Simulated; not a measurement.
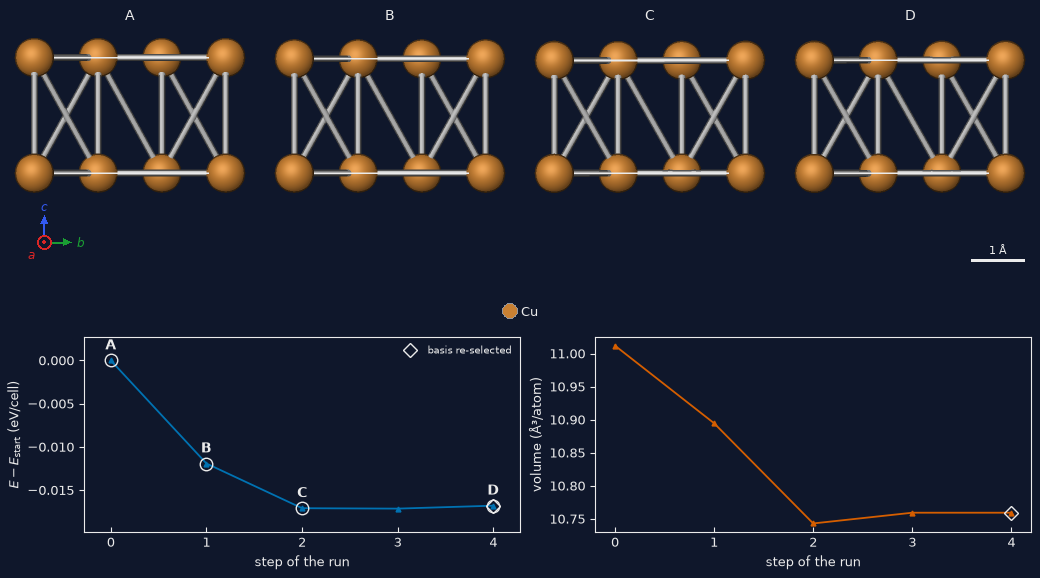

Frames of a relaxation of a crystal of Cu (set up in R-3m), marked on the history of the run. The picture is a ball-and-stick view of the cell of the calculation, seen along the a axis.

Case: film's bulk on the substrate's plane, third vector and atoms relaxed.

These are results of DFT r2SCAN, scalar-relativistic, plane waves, PAW, not measurements. (plane-wave cutoff 500 eV; k-point mesh 9 × 9 × 16; occupations gaussian; smearing width 0.1 eV; no spin polarisation; cell relaxed at fixed a, b, gamma; force threshold 0.01 eV/Å; at most 50 steps)

What happens along the run?

No atom moves by more than 0.005 Å relative to the cell. The volume changes by −2.3 %, with a = b unchanged at 4.177 Å, c 2.592 → 2.553 Å (−1.5 %), α 74.4° → 74.1°, β 122.5° → 123.2°. Some distances before and after: Cu–Cu 2.592 → 2.548 Å. The space group, which depends on the tolerance, stays R-3m (No. 166). After 3 accepted moves (4 points after the start) the energy has fallen by 16.8 meV per cell of the calculation. All forces vanish by symmetry, so only the cell relaxes. The pressure goes from 9.29 to 13.25 GPa. The SCF was repeated once at an unchanged geometry on a basis and grid sized afresh for the cell, which shifted the energy by 0.3 meV per cell of the calculation at most. Energy changes below include the shifts from bases selected anew. From step 0 to 1: volume −1.1 %, energy −11.9 meV per cell of the calculation. From step 1 to 2: volume −1.4 %, energy −5.2 meV per cell of the calculation. From step 2 to 4: volume +0.2 %, energy +0.3 meV per cell of the calculation.

| step | E − E(0), meV/atom | pressure, GPa | volume, Å³/atom | note |
| --- | --- | --- | --- | --- |
| 0 | 0.00 | 9.29 | 11.012 |  |
| 1 | -3.97 | 11.04 | 10.895 |  |
| 2 | -5.70 | 13.55 | 10.743 |  |
| 3 | -5.71 | 13.26 | 10.759 |  |
| 4 | -5.60 | 13.25 | 10.759 | same geometry, new basis |

The r2SCAN cell relaxation behind this (3 atoms in its input) took 26 s (wall time) on 8 threads of Arm Neoverse V2, with a peak memory of 0.8 GiB. Command: `dft run input.yaml --threads 8 --pin off --max-ram 20480MiB --backend cpu --events-out ev --progress --plain --runs-dir out`. The host was shared, and the program was a development build.
